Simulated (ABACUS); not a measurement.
## A series of single points on ZnS

System: ZnS (2 atoms in the cell).
Method: Kohn-Sham DFT of a periodic cell, PBEsol, PseudoDojo NC SR 0.4.1 PBEsol standard, no spin polarisation (ABACUS 3.10.1).

The 7 runs differ only in the geometry, by an even scaling of the cell at fixed fractional positions. The structure derives from an entry of the Crystallography Open Database.

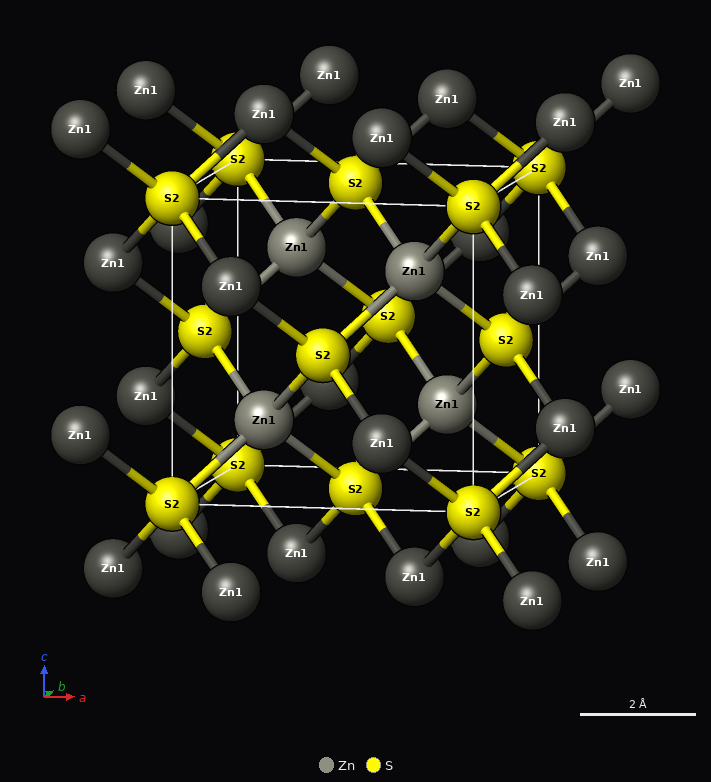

Figure 1. The structure of run 4 (ball-and-stick view of the cell 4 times as large as that of the calculation, set on its symmetry axes, seen slightly off an axis; neighbours outside the cell are drawn fainter; atoms are numbered from 1 in the order of the input). An atom can appear more than once, as a periodic image.

**The input of run 4**
```
INPUT_PARAMETERS
suffix              ZnS
calculation         scf
basis_type          pw
pseudo_dir          ./
symmetry            1
dft_functional      pbesol
ecutwfc             84
pseudo_rcut         7
nspin               1
nbands              17
ks_solver           dav
smearing_method     fd
smearing_sigma      0.00367493
scf_thr             1e-08
scf_nmax            100
mixing_type         broyden
mixing_beta         0.7
cal_force           1
cal_stress          1
kpar                4
```

**File STRU of run 4**
```
ATOMIC_SPECIES
Zn 65.3800 Zn.upf
S 32.0600 S.upf

LATTICE_CONSTANT
1.8897261246

LATTICE_VECTORS
0.0000000000 2.7020000000 2.7020000000
2.7020000000 0.0000000000 2.7020000000
2.7020000000 2.7020000000 0.0000000000

ATOMIC_POSITIONS
Direct

Zn
0.0
1
0.7500000000 0.7500000000 0.7500000000 1 1 1

S
0.0
1
0.0000000000 0.0000000000 0.0000000000 1 1 1
```

**File KPT of run 4**
```
K_POINTS
0
Gamma
9 9 9 0 0 0
```

Command:
```bash
OMP_NUM_THREADS=1 mpirun -np 4 abacus > log
```

Run 3 differs from it as follows:
```diff
-0.0000000000 2.7020000000 2.7020000000
-2.7020000000 0.0000000000 2.7020000000
-2.7020000000 2.7020000000 0.0000000000
+0.0000000000 2.6838652254 2.6838652254
+2.6838652254 0.0000000000 2.6838652254
+2.6838652254 2.6838652254 0.0000000000
```

**Results, with one run withheld**

| run | volume per atom (Å³) | free energy per atom, from the lowest run given (meV) | pressure (GPa) | gap on the mesh (eV) |
| --- | --- | --- | --- | --- |
| 1 | 18.543 | 4.94 | 2.94 | 2.24 |
| 2 | 18.938 | 0.00 | 1.09 | 2.15 |
| 3 | 19.332 | ? | ? | ? |
| 4 | 19.727 | 2.56 | −2.03 | 1.98 |
| 5 | 20.121 | 9.21 | −3.34 | 1.89 |
| 6 | 20.516 | 18.92 | −4.52 | 1.81 |
| 7 | 20.910 | 31.38 | −5.57 | 1.73 |

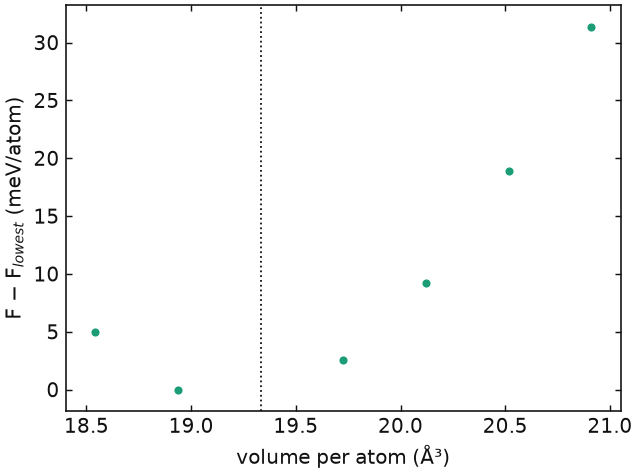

Figure 2. Free energy per atom of the runs given; the dotted line marks run 3.

What should run 3 give?

A cubic polynomial in V^(−2/3) (the Birch–Murnaghan form), fitted to the 6 runs given, misses them by at most 0.01 meV per atom. With x = V^(−2/3) − 0.13680 Å⁻², it reads F = 3.0474 − 2915 x + 5.393e+05 x² + 8.5183e+05 x³ (meV per atom). At run 3 it gives −0.64 meV per atom, and the run itself gives −0.64. The slope of the fit gives a pressure −dF/dV of −0.55 GPa there, and the run prints −0.55 GPa. The fit has its minimum at 19.196 Å³ per atom, where V d²F/dV² gives 78.8 GPa: the bulk modulus at this level, since symmetry fixes the shape and the positions. The gap on the mesh goes, without turning, from 2.24 eV in run 1 to 1.73 eV in run 7; run 3 has 2.06 eV. These are gaps of this functional on this mesh, which can miss the band edges; they aren't the measured gap.

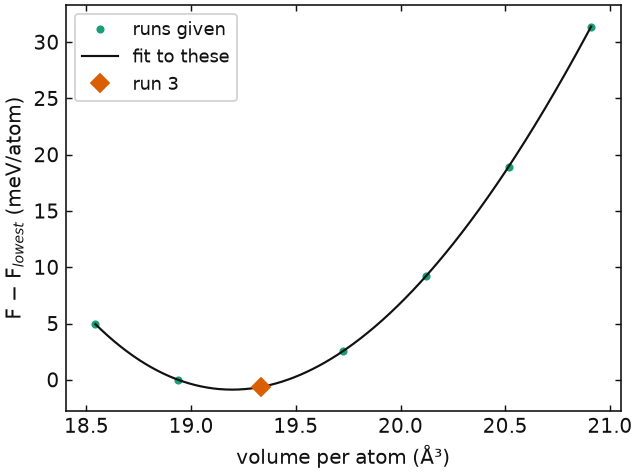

Figure 3. The fit and the withheld run.

**Some lines of the output (run 3)**
```
[...]
                          Volume (Bohr^3) = 260.921
                             Volume (A^3) = 38.6644
 E_Fermi        0.6146104897         8.3622047100
 E_Fermi        0.6360393108         8.6537587792
 E_Fermi        0.6227365388         8.4727652802
 E_Fermi        0.6216054768         8.4573763920
 E_Fermi        0.6224856820         8.4693521987
 E_Fermi        0.6226102321         8.4710467892
 E_KS(sigma->0) -439.9874895276      -5986.3369062901
 E_Fermi        0.6226152143         8.4711145754
 final etot is -5986.3369063 eV
 EFERMI = 8.4711145754 eV
 TOTAL-PRESSURE: -5.532182 KBAR
 !FINAL_ETOT_IS -5986.3369062901692814 eV
```

Timing: 7 timed runs behind this (PBEsol equation of state; inputs of 2 atoms) took 6.5 to 6.9 s of wall time each (median 6.7 s), on 4 MPI ranks of Intel Xeon 6975P-C (Granite Rapids). The hosts were shared with other jobs.
